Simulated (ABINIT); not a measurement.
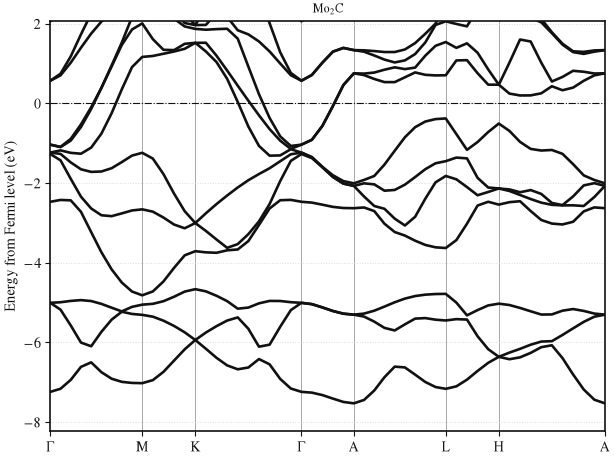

Band structure. Energies are counted from the Fermi level. The path runs straight from each named point to the next.

**Which Bravais lattice do the labels of the path belong to?**

A hexagonal (primitive) lattice: the path Γ–M–K–Γ–A–L–H–A runs through the special points of its Brillouin zone.

Structure: CdI2-type Mo2C, space group P-3m1, 3 atoms in the cell; a = 3.056 Å, c = 4.639 Å (hexagonal axes).

Method: PBEsol, PseudoDojo NC SR PBEsol v0.4.1 standard, no spin polarisation, no spin-orbit coupling, 10×10×6 k mesh, 1116 eV cutoff, Fermi-Dirac smearing of 0.05 eV (ABINIT 10.8.3 (patched build)).

**Is there a gap at the Fermi level?**

A metal: 3 bands cross the Fermi level along this path.

**Which levels at K lie nearest to the Fermi level?**

At K the nearest levels lie 3.00 eV below and 1.52 eV above the Fermi level.

**On which lines of the path do bands cross the Fermi level?**

Bands cross the Fermi level on Γ–M, K–Γ and Γ–A, and not on M–K, A–L, L–H and H–A.

The cell is at −5 GPa in this functional. The cell comes from a database of computed structures, and whether it is the stable form of this composition wasn't checked. Bands are joined in order of energy, so crossings between the computed points show as kinks or gaps.

Run time: the PBEsol band structure behind this (3 atoms in its input) took 4.5 min of wall time on one thread of Arm Neoverse V1. Launch command: `abinit run.abi > log 2>&1`. The host was shared with other jobs, which can slow a run.
